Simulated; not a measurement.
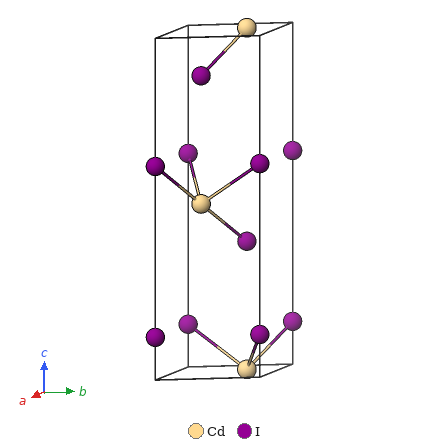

System: CdI₂, space group P6_3mc (No. 186). The picture shows the conventional cell.

The cell holds 6 atoms.

Computed with an electronic-structure code: volume and cell lengths of one structure relaxed by several density functionals; plane waves with PAW datasets, Γ-centred k mesh. All runs: no spin polarisation.

```tsv
setting	value
occupations	Gaussian
smearing width	0.02 eV
```

The space group named is that of the starting cell.

Describe the result: the volume by functional. The cases: PBEsol; PBE+D3(BJ).

PBE+D3(BJ) gives 35.421 Å³/atom, PBEsol 35.819 Å³/atom. The gap on the k mesh, in eV, is 2.247 for PBEsol and 2.222 for PBE+D3(BJ).

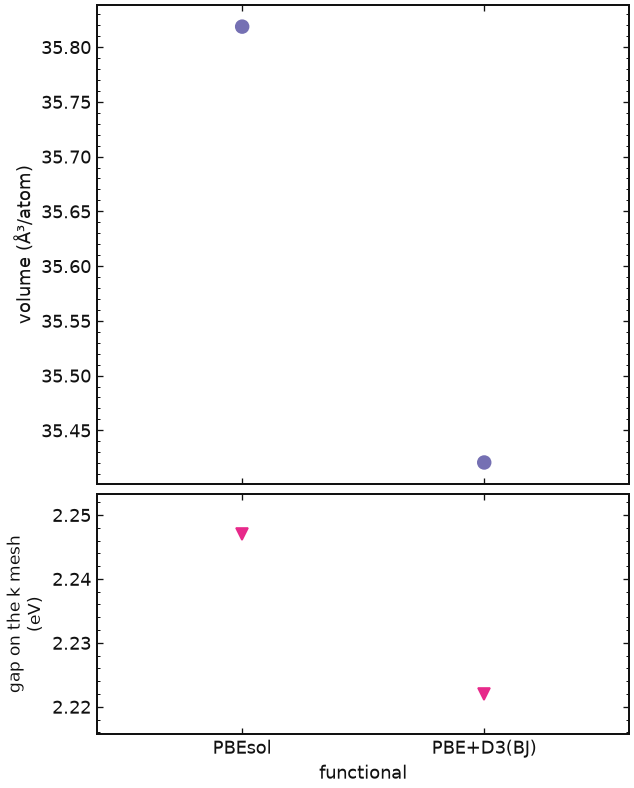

Caveats: odd k mesh can miss points on the zone edge.

Cost: of two of the runs behind this (inputs of 6 atoms), the shorter needed 2.1 min of wall time and the longer 5.4 min, on one thread of Intel Xeon Platinum 8259CL (Skylake/Cascade Lake). The hosts were shared, and the program was a development build.
